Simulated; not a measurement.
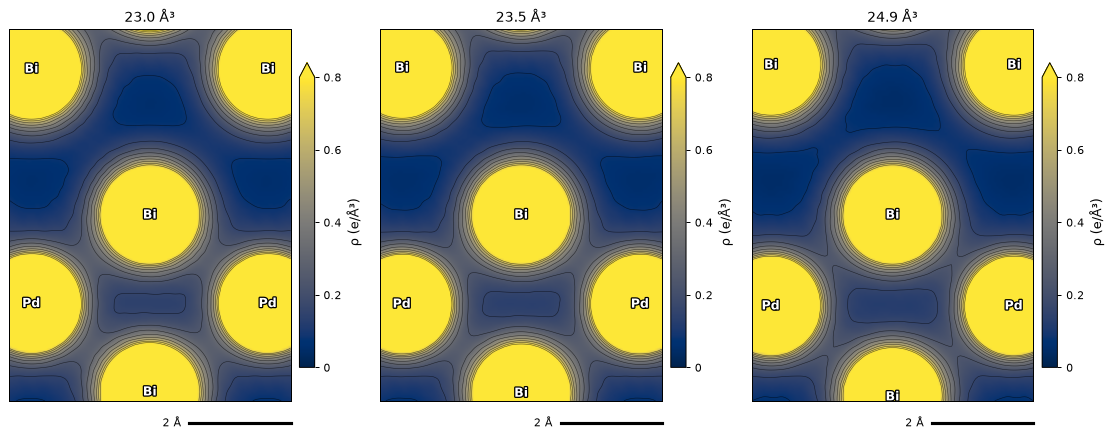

Bi2Pd. The valence pseudo-density of cells scaled evenly to different volumes (given per atom above each panel), on the (001) plane of each (indices in the axes of the cell below), at one length scale and on one colour scale.

These are results of Kohn-Sham DFT of a periodic cell, PBEsol, built-in PAW, not measurements.

The largest cell:

```
CELL_PARAMETERS angstrom
-3.42794 3.42794 0.00000
1.71397 -1.71397 6.61882
0.00000 3.42794 0.00000
ATOMIC_POSITIONS crystal
Bi 0.63700 0.27400 0.00000
Bi 0.36300 0.72600 0.00000
Pd 0.00000 0.00000 0.00000
```

| volume (Å³/atom) | Bi–Pd contact in the plane (Å) | ρ at its midpoint (e/Å³) | pressure (GPa) | 
| --- | --- | --- | --- |
| 22.99 | 2.908 | 0.276 | 4.8 | 
| 23.48 | 2.929 | 0.268 | 2.5 | 
| 24.95 | 2.989 | 0.244 | −2.9 | 
| 25.44 | 3.008 | ? | ? | 
| 25.93 | 3.027 | 0.229 | −5.5 | 

Question: Estimate the missing row, and compare with the calculation.

Answer: Over the known rows ln ρ falls by 1.57 per Å of Bi–Pd distance (a least-squares line), which gives 0.236 e/Å³ at 3.008 Å; the calculation gives 0.237 e/Å³. For the pressure, a straight line in volume between the neighbouring rows gives −4.2 GPa; the calculation gives −4.3.

Timing: 5 timed runs behind this (PBEsol single point; inputs of 3 atoms) needed 9.2 to 10 s of wall time each (median 9.7 s), on 2 threads of Arm Neoverse V2. Launch command: `dft run input.yaml --threads 2 --pin off --max-ram 5632MiB --backend cpu --events-out ev --progress --plain --runs-dir out`. The hosts were shared with other jobs. The program was a development build.
